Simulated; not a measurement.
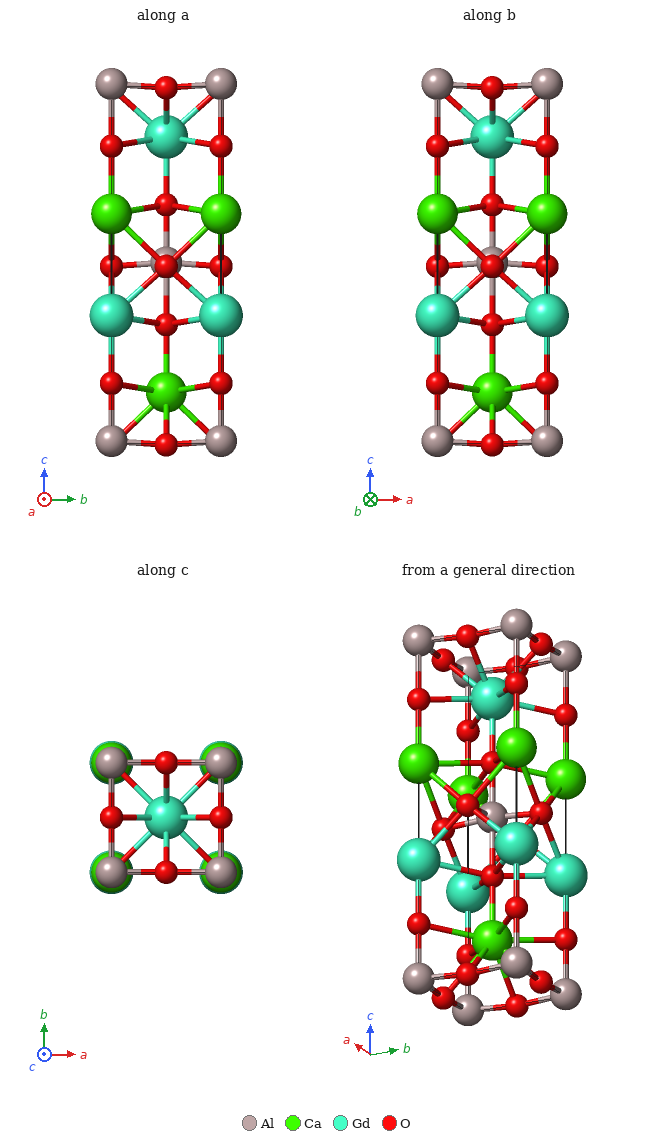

Drawn in the ball-and-stick manner and seen along the a axis, along the b axis, along the c axis and from a general direction. The frame is the conventional unit cell; atoms at its boundary are shown with their periodic copies.

Connected in the drawing: Al–O up to 2.37 Å, Ca–O up to 3.15 Å, Gd–O up to 3.09 Å (cut-off distances).

Question: What ratio of elements does the structure have?

Answer: CaGdAlO₄. The cell holds 2 Ca, 2 Gd, 2 Al, 8 O, counting shared atoms by their share.

Question: Identify the Bravais lattice.

Answer: Body-centred tetragonal.

Question: Which atoms are bonded to Ca?

Answer: Nine O.

It goes back to a structure based on an entry of the Materials Project, with elements exchanged, so it need not be a known form of the compound. Earlier steps of the study, as a rule a relaxation of our own, may have changed the cell and positions, so they can lie some per cent off the listed ones. It was the input of a calculation with the program.

The r2SCAN single point behind this (35 atoms in its input) took 4.5 min on 8 threads of Arm Neoverse V1, with a peak memory of 5.6 GiB. Command: `dft run input.yaml --threads 8 --pin off --max-ram 14336MiB --backend cpu --events-out ev --progress --plain --runs-dir out`. The host was shared, and the program was a development build.
